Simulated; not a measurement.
Input

```
crystal:
  lattice:
    - [0.0, 2.034518, 2.034518]
    - [2.034518, 0.0, 2.034518]
    - [2.034518, 2.034518, 0.0]
  atoms:
    - { symbol: Al, position: [0.5, 0.5, 0.5] }
    - { symbol: "N", position: [0.0, 0.0, 0.0] }
hamiltonian:
  xc: { exchange: pbe, correlation: pbe, exx: { coeff: 0.4, omega: 0.2 } }
  pseudopotentials: { kind: paw }
kpoints:
  mp_grid: { grid: [6, 6, 6] }
scf:
  occupations: { method: fermi_dirac, width: 0.05 }
output:
  forces: true
  stress: true
  eigenvalues: true
  write_density: true
  write_potential: true
  elf: true
  volumetric_format: npy
```

Run with:

```sh
dft run input.yaml --threads 2 --pin off --max-ram 5632MiB --backend cpu --events-out ev --progress --plain --runs-dir out
```

Below, planes, directions and counts refer to the conventional cell (a = 4.07 Å, b = 4.07 Å, c = 4.07 Å, α = 90.00°, β = 90.00°, γ = 90.00°).

Space group Fm-3m; a cell that goes back to a database of computed crystals (as listed there, or changed since), not necessarily the ambient phase; computed pressure about −12 GPa in this cell.

The calculation used Kohn-Sham DFT of a periodic cell, HSE06 form with a typed share of exact exchange, built-in PAW.

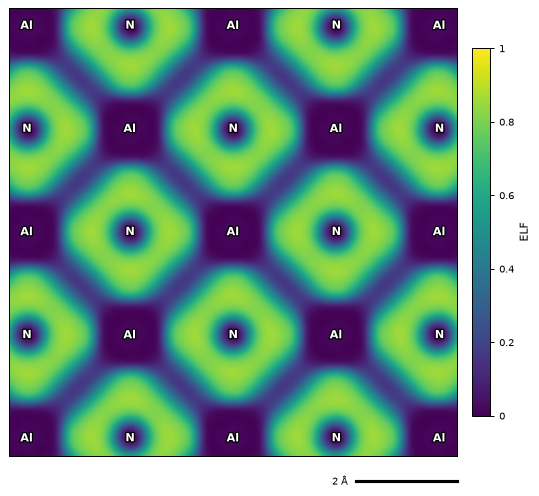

AlN. Electron localisation function on the (100) plane of the conventional cell.

Core electrons are frozen (PAW), and the valence fields are smoothed inside the atomic spheres.

Q: Describe what can be read from this map.

A:
- The plane passes through Al and N nuclei.
- Al–N (2.03 Å): the ELF peaks at about 0.85 in the valence shell of N, 0.8 Å from its nucleus, and is about 0.80 at the midpoint.

Time and hardware: the run behind this (2 atoms in its input) took 3.8 s (wall time) on 2 threads of Arm Neoverse V2, with a peak memory of 0.48 GiB. The host was shared, so the time is rough. The program was a development build.
